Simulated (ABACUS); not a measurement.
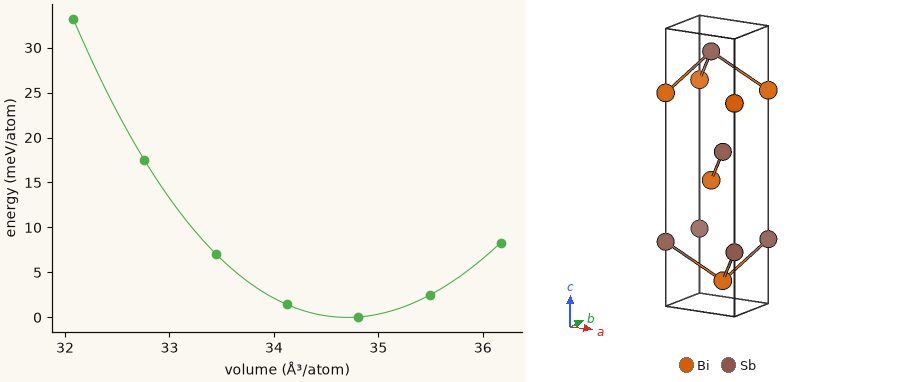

The picture above shows the energy against volume for BiSb, space group R3m (No. 160). The conventional cell is drawn beside the plot.

Structure:
```yaml
crystal:
  lattice:
    - [2.22630, 1.28535, 3.97515]
    - [-2.22630, 1.28535, 3.97515]
    - [0.00000, -2.57070, 3.97515]
  atoms:
    - { symbol: Bi, position: [0.23197, 0.23197, 0.23197] }
    - { symbol: Sb, position: [0.76803, 0.76803, 0.76803] }
```

Method: DFT in plane waves or numerical atomic orbitals with pseudopotentials, no spin polarisation; energies at scaled volumes of the given cell, shape and fractions fixed, counted from the fit's minimum, third-order Birch-Murnaghan fit (ABACUS 3.10.1). Level: PBE.

k mesh 7×7×7; occupations Fermi–Dirac; smearing width 0.05 eV; potentials PseudoDojo NC SR 0.4.1 PBE standard; wave cutoff 1102 eV; density cutoff 4408 eV; program settings basis pw.

This calculation gives: equilibrium volume 34.70 Å³/atom and bulk modulus 46.3 GPa.

Now Bi is replaced by As on all its sites, which gives SbAs in the same structure. The second calculation uses wave cutoff 1142.878 eV. Predict the effect.

The equilibrium volume falls from 34.70 to 27.14 Å³/atom (−22 %) and the bulk modulus rises from 46.3 to 58.6 GPa (+27 %).

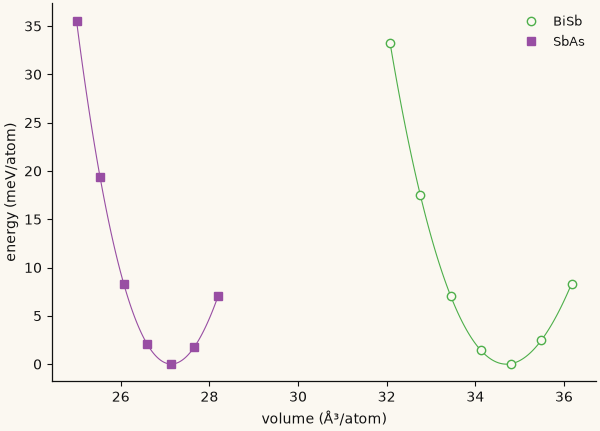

The two results together.

For BiSb, limits of the calculation: spin-orbit coupling left out, heavy elements; the atomic fractions, and in a volume scan the shape, are frozen while scaling, which makes layered, chain and framework solids too stiff.

For SbAs, limits of the calculation: the atomic fractions, and in a volume scan the shape, are frozen while scaling, which makes layered, chain and framework solids too stiff.

V0 and the bulk modulus come from third-order Birch–Murnaghan fits.

Run times: 16 timed runs behind this (PBE equation of state; inputs of 2 atoms) took 15 s to 2.3 min of wall time each (median 17 s), on 4 MPI ranks of Intel Xeon 6975P-C (Granite Rapids) or Intel Xeon Platinum 8488C (Sapphire Rapids). Launch command: `OMP_NUM_THREADS=1 mpirun -np 4 abacus > log`. The hosts were shared with other jobs, which can slow a run.
